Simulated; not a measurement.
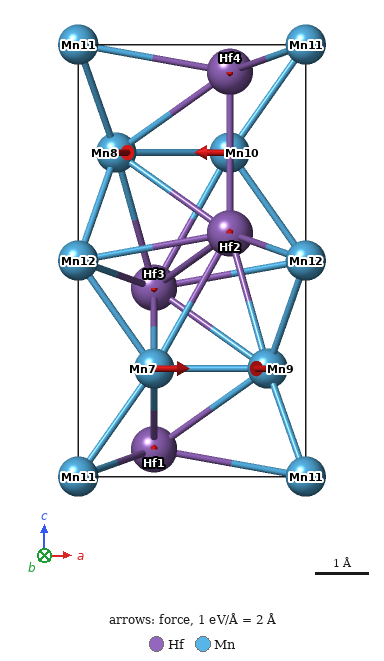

Starting geometry of crystalline HfMn2 (built on the database_194 type) (coarse preliminary run) with the computed forces as red arrows. A ball-and-stick model of the cell of the calculation, seen along the b axis.

Case: structure reported for this formula (P6_3/mmc, No. 194).

The calculation used DFT PBE, scalar-relativistic, plane waves, PAW.

Input
```yaml
crystal:
  lattice:
    - [4.9950013458, 0.0, 0.0]
    - [-2.4975006729, 4.3257980574, 0.0]
    - [0.0, 0.0, 8.213]
  atoms:
    - { symbol: Hf, position: [0.3333333333, 0.6666666667, 0.063], spin: -0.21 }
    - { symbol: Hf, position: [0.6666666667, 0.3333333333, 0.563], spin: -0.21 }
    - { symbol: Hf, position: [0.3333333333, 0.6666666667, 0.437], spin: -0.21 }
    - { symbol: Hf, position: [0.6666666667, 0.3333333333, 0.937], spin: -0.21 }
    - { symbol: Mn, position: [0.833, 0.666, 0.25], spin: 0.9 }
    - { symbol: Mn, position: [0.167, 0.833, 0.75], spin: 0.9 }
    - { symbol: Mn, position: [0.334, 0.167, 0.25], spin: 0.9 }
    - { symbol: Mn, position: [0.167, 0.334, 0.75], spin: 0.9 }
    - { symbol: Mn, position: [0.833, 0.167, 0.25], spin: 0.9 }
    - { symbol: Mn, position: [0.666, 0.833, 0.75], spin: 0.9 }
    - { symbol: Mn, position: [0.0, 0.0, 0.0], spin: 1.55 }
    - { symbol: Mn, position: [0.0, 0.0, 0.5], spin: 1.55 }
basis:
  ecutwfc: 420
kpoints:
  mp_grid: { grid: [6, 6, 2] }
hamiltonian:
  xc: pbe
scf:
  occupations: { method: gaussian, width: 0.1 }
  lower_state_search: "off"
output:
  forces: true
  stress: true
  eigenvalues: true
  populations: true
magnetization:
  spin_polarized: true
relax:
  adjacent_minimum: "off"
  f_tol: 0.04
  max_steps: 70
  cell: { stress_tol: 0.4 }
```

Run as
```bash
dft run input.yaml --threads 4 --pin off --max-ram 10240MiB --backend cpu --events-out ev --progress --plain --runs-dir out
```

Q: What follows when this structure is relaxed?

A: It isn't relaxed: the largest force vector, on Mn atoms, is 0.34 eV/Å. The atoms end up moving mostly along the starting forces (cosine between the two patterns 1.00). After 4 accepted moves (5 points after the start) the energy has fallen by 20.5 meV per atom. Largest force component: 0.34 eV/Å at the start, 0.00094 eV/Å at the end. Pressure: −7.35 GPa at the start and 0.00 GPa at the end. At 1 point the geometry stayed and the basis and grid were re-selected for the new cell (energy shift of 0.2 meV per atom at most each time). The largest moves relative to the cell, 0.036 Å, are those of Mn5, Mn6, Mn7, Mn8, Mn9 and Mn10. Mn5 goes along [−1 −2 0]. By element the largest moves are Mn 0.036 Å, Hf 0.006 Å. The drawn cell changes as follows: a = b 4.995 → 4.899 Å (−1.9 %), c 8.213 → 8.132 Å (−1.0 %); the volume changes by −4.7 %. Some distances before and after: Mn5–Mn7 2.493 → 2.383 Å, Hf1–Mn11 2.930 → 2.876 Å, Hf1–Hf4 3.064 → 3.012 Å, Hf1–Mn10 2.946 → 2.898 Å. The space group stays P6_3/mmc (No. 194). Cost: 85 s on 4 threads of Intel(R) Xeon(R) 6975P-C (Granite Rapids) (shared host), peak memory 1.2 GiB.

Limits of the set-up: the k-point mesh is coarse for a cell with partly filled bands.
